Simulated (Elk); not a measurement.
**Energy of TiRh3 along an even scaling of the cell**

System: TiRh3 (Pm-3m, 4 atoms in the cell).
Method: Kohn-Sham DFT of a periodic cell, LDA, APW+lo converged, no spin polarisation (Elk 11.2.3 (patched build)).

The 7 runs differ only in the geometry, by an even scaling of the cell at fixed fractional positions. The structure derives from an entry of the Crystallography Open Database.

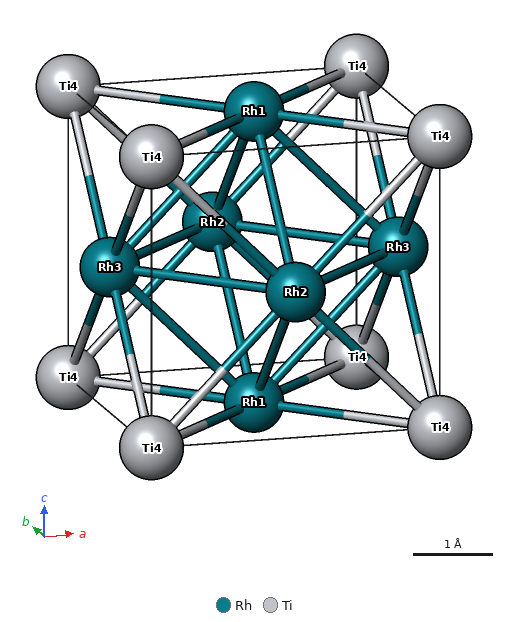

Figure 1. The structure of run 4 (ball-and-stick view of the cell of the calculation, seen slightly off an axis; atoms are numbered from 1 in the order of the input). An atom can appear more than once, as a periodic image.

### Input file (elk.in) of run 4
```
tasks
  0

xctype
  3

rgkmax
  10.0

gmaxvr
  20.0

lmaxapw
  10

lmaxo
  8

nrmtscf
  1.5

nxlo
  2

lorbcnd
  .true.

nempty
  8

epspot
  1e-06

epsengy
  1e-05

maxscl
  120

stype
  3

swidth
  0.001837466

tforce
  .true.

sppath
  './'

avec
  7.22253324832 0.00000000000 0.00000000000
  0.00000000000 7.22253324832 0.00000000000
  0.00000000000 0.00000000000 7.22253324832

atoms
  2
  'Rh.in'
  3
  0.5000000000 0.5000000000 0.0000000000   0.000 0.000 0.000
  0.5000000000 0.0000000000 0.5000000000   0.000 0.000 0.000
  0.0000000000 0.5000000000 0.5000000000   0.000 0.000 0.000
  'Ti.in'
  1
  0.0000000000 0.0000000000 0.0000000000   0.000 0.000 0.000

ngridk
  7 7 7
```

### Species file Rh.in of run 4
```
 'Rh'                                       : spsymb
 'rhodium'                                  : spname
  -45.0000                                  : spzn
   187585.2511                              : spmass
  0.298142E-06    2.3900    45.1320    600    : rminsp, rmt, rmaxsp, nrmt
  15                                        : nstsp
   1   0   1   2.00000  T                   : nsp, lsp, ksp, occsp, spcore
   2   0   1   2.00000  T
   2   1   1   2.00000  T
   2   1   2   4.00000  T
   3   0   1   2.00000  T
   3   1   1   2.00000  T
   3   1   2   4.00000  T
   3   2   2   4.00000  T
   3   2   3   6.00000  T
   4   0   1   2.00000  F
   4   1   1   2.00000  F
   4   1   2   4.00000  F
   4   2   2   4.00000  F
   4   2   3   4.00000  F
   5   0   1   1.00000  F
   1                                        : apword
    0.1500   0  F                           : apwe0, apwdm, apwve
   0                                        : nlx
   6                                        : nlorb
   0   2                                    : lorbl, lorbord
    0.1500   0  F                           : lorbe0, lorbdm, lorbve
    0.1500   1  F
   1   2                                    : lorbl, lorbord
    0.1500   0  F                           : lorbe0, lorbdm, lorbve
    0.1500   1  F
   2   2                                    : lorbl, lorbord
    0.1500   0  F                           : lorbe0, lorbdm, lorbve
    0.1500   1  F
   0   2                                    : lorbl, lorbord
    0.1500   0  F                           : lorbe0, lorbdm, lorbve
   -3.0301   0  T
   1   2                                    : lorbl, lorbord
    0.1500   0  F                           : lorbe0, lorbdm, lorbve
   -1.8089   0  T
   2   2                                    : lorbl, lorbord
    0.1500   0  F                           : lorbe0, lorbdm, lorbve
   -0.2190   0  T
```

### Species file Ti.in of run 4
```
 'Ti'                                       : spsymb
 'titanium'                                 : spname
  -22.0000                                  : spzn
   87256.20317                              : spmass
  0.426401E-06    2.2100    49.1981    500    : rminsp, rmt, rmaxsp, nrmt
   9                                        : nstsp
   1   0   1   2.00000  T                   : nsp, lsp, ksp, occsp, spcore
   2   0   1   2.00000  T
   2   1   1   2.00000  T
   2   1   2   4.00000  T
   3   0   1   2.00000  F
   3   1   1   2.00000  F
   3   1   2   4.00000  F
   3   2   2   2.00000  F
   4   0   1   2.00000  F
   1                                        : apword
    0.1500   0  F                           : apwe0, apwdm, apwve
   0                                        : nlx
   5                                        : nlorb
   0   2                                    : lorbl, lorbord
    0.1500   0  F                           : lorbe0, lorbdm, lorbve
    0.1500   1  F
   1   2                                    : lorbl, lorbord
    0.1500   0  F                           : lorbe0, lorbdm, lorbve
    0.1500   1  F
   2   2                                    : lorbl, lorbord
    0.1500   0  F                           : lorbe0, lorbdm, lorbve
    0.1500   1  F
   0   2                                    : lorbl, lorbord
    0.1500   0  F                           : lorbe0, lorbdm, lorbve
   -2.2872   0  T
   1   2                                    : lorbl, lorbord
    0.1500   0  F                           : lorbe0, lorbdm, lorbve
   -1.4164   0  T
```

Command:
```bash
OMP_NUM_THREADS=4 elk
```

Lattice vectors (Å) and fractional positions of run 4:
```
   3.822000    0.000000    0.000000
   0.000000    3.822000    0.000000
   0.000000    0.000000    3.822000
Rh  0.500000  0.500000  0.000000
Rh  0.500000  0.000000  0.500000
Rh  0.000000  0.500000  0.500000
Ti  0.000000  0.000000  0.000000
```

Run 2 has the same physical settings and fractional positions; its lattice vectors (Å) are:
```
   3.770345    0.000000    0.000000
   0.000000    3.770345    0.000000
   0.000000    0.000000    3.770345
```

### Results, with one run withheld

| run | volume per atom (Å³) | free energy per atom, from the lowest run given (meV) |
| --- | --- | --- |
| 1 | 13.120 | 1.13 |
| 2 | 13.399 | ? |
| 3 | 13.678 | 0.00 |
| 4 | 13.958 | 13.53 |
| 5 | 14.237 | 35.02 |
| 6 | 14.516 | 63.62 |
| 7 | 14.795 | 98.42 |

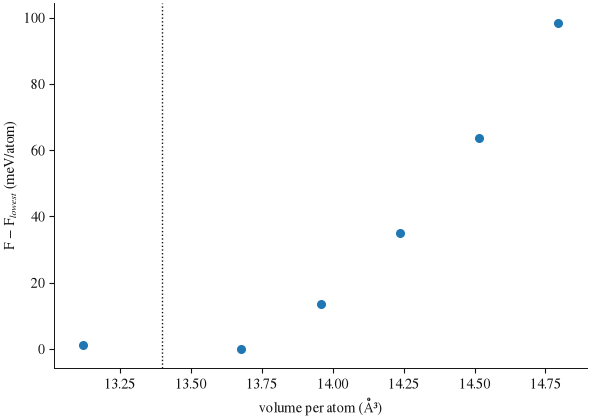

Figure 2. Free energy per atom of the runs given; the dotted line marks run 2.

Fit the runs given and predict run 2.

A cubic polynomial in V^(−2/3) (the Birch–Murnaghan form), fitted to the 6 runs given, misses them by at most 0.02 meV per atom. With x = V^(−2/3) − 0.17189 Å⁻², it reads F = 18.514 − 8667.6 x + 8.0593e+05 x² + 1.8112e+06 x³ (meV per atom). At run 2 it gives −4.51 meV per atom, and the run itself gives −4.49. The fit has its minimum at 13.409 Å³ per atom, where V d²F/dV² gives 278 GPa: the bulk modulus at this level, since symmetry fixes the shape and the positions.

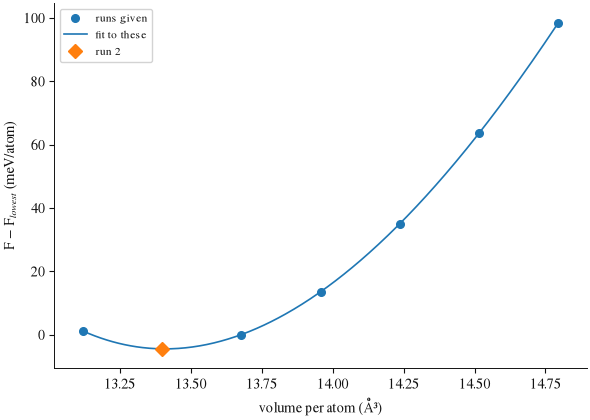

Figure 3. The fit and the withheld run.

### End of the output (run 2)
```
[...]
  species : 2 (Ti)
   atom 1                    :    20.04796298     ( -0.7371268840E-06)
 total in muffin-tins        :    150.9595277
 total calculated charge     :    156.9999626
 total charge                :    157.0000000
 error                       :   0.3744263887E-04

┌──────────────────────────────┐
│ Self-consistent loop stopped │
└──────────────────────────────┘

Wrote STATE.OUT

Forces :
 species :    1 (Rh)
  atom :    1
   Hellmann-Feynman          :    -0.00000000    0.00000000    0.00000000
   IBS                       :     0.00000000   -0.00000000    0.00000000
   total force               :     0.00000000   -0.00000000    0.00000000
   total magnitude           :     0.00000000
  atom :    2
   Hellmann-Feynman          :     0.00000000   -0.00000000    0.00000000
   IBS                       :     0.00000000    0.00000000    0.00000000
   total force               :     0.00000000    0.00000000    0.00000000
   total magnitude           :     0.00000000
  atom :    3
   Hellmann-Feynman          :    -0.00000000    0.00000000    0.00000000
   IBS                       :     0.00000000   -0.00000000    0.00000000
   total force               :     0.00000000   -0.00000000    0.00000000
   total magnitude           :     0.00000000
 species :    2 (Ti)
  atom :    1
   Hellmann-Feynman          :     0.00000000    0.00000000    0.00000000
   IBS                       :    -0.00000000   -0.00000000    0.00000000
   total force               :     0.00000000   -0.00000000    0.00000000
   total magnitude           :     0.00000000
```

Time and hardware: 7 timed runs behind this (LDA equation of state; inputs of 4 atoms) took 1.8 to 2.2 min of wall time each (median 2.1 min), on 4 threads of Intel Xeon at 2.5 GHz (Skylake/Cascade Lake). The hosts were shared, so the times are rough.
